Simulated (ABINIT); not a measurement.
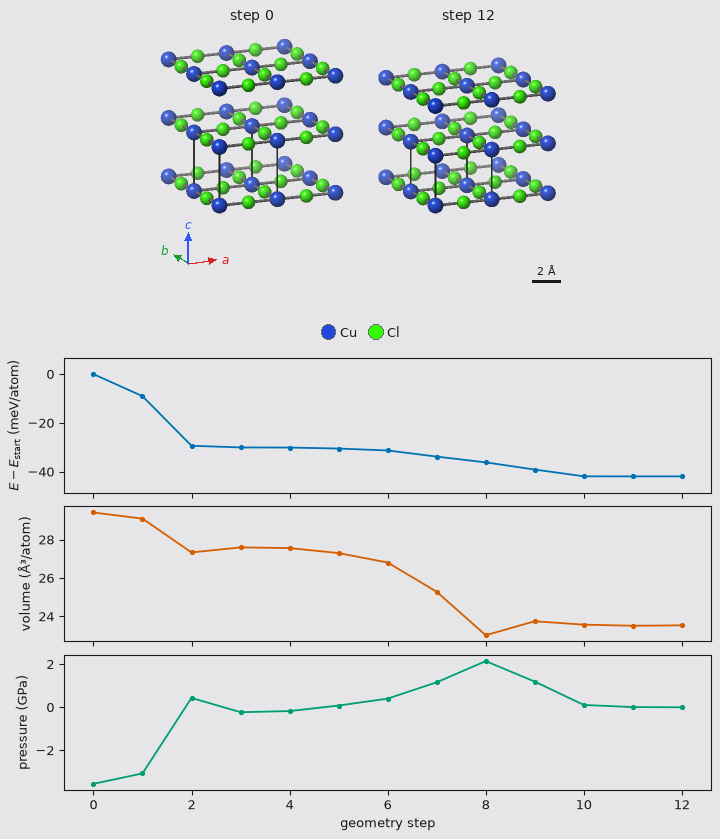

First and last geometry of a relaxation of a crystal of CuCl$_{2}$ (set up in P4/mmm), with the history of the run. The picture is a ball-and-stick view of the cell of the calculation, repeated 2 × 2 × 2 with one cell outlined, seen slightly off an axis.

The run lets cell and atoms move.

All numbers below come from ABINIT, Kohn-Sham DFT of a periodic cell, LDA, PseudoDojo NC SR LDA v0.4.1 standard.

The input:
```
pp_dirpath "./"
pseudos "Cu.upf, Cl.upf"

acell 8.5427866258 8.5427866258 8.159293165
rprim
     1.0000000000     0.0000000000     0.0000000000
     0.0000000000     1.0000000000     0.0000000000
     0.0000000000     0.0000000000     1.0000000000
ntypat 2
znucl 29 17
natom 3
typat 1 2 2
chkprim 0
chksymtnons 0
tolsym 1.0e-6
xred
            0.0            0.0            0.0
            0.0            1/2            0.0
            1/2            0.0            0.0

ecut 46.0
ecutsm 0.5

kptopt 1
ngkpt 4 4 4
nshiftk 1
shiftk 0.0 0.0 0.0

ixc 7

nband 21
occopt 3
tsmear 0.00183747

nstep 80
tolvrs 1.0e-12

iomode 3
prteig 0
prtebands 0
prtwf 0
prtden 0

ionmov 2
optcell 2
ntime 50
tolmxf 2.0e-5
dilatmx 1.08
```

Command:
```bash
mpirun --bind-to none -np 4 abinit run.abi > log 2>&1
```

Read the history and describe the run.

Answer. It converged. No atom moves by more than 0.005 Å relative to the cell. The drawn cell changes as follows: a = b 4.521 → 4.385 Å (−3.0 %), c 4.318 → 3.671 Å (−15.0 %); the volume changes by −20.0 %. Among the contacts that change: Cl–Cu 2.260 → 2.193 Å. The space group stays P4/mmm (No. 123). After 12 geometry steps the energy has fallen by 41.9 meV per atom. All forces vanish by symmetry, so only the cell relaxes. The pressure goes from −3.56 to 0.00 GPa.

Limits of the set-up: an element that often carries a moment was run without spin polarisation; without a dispersion correction the spacing of layers or molecules that only dispersion holds together is unreliable.

Time and hardware: the LDA cell relaxation behind this (3 atoms in its input) needed 9 min of wall time on 4 MPI ranks of Arm Neoverse V2. The host was shared with other jobs.
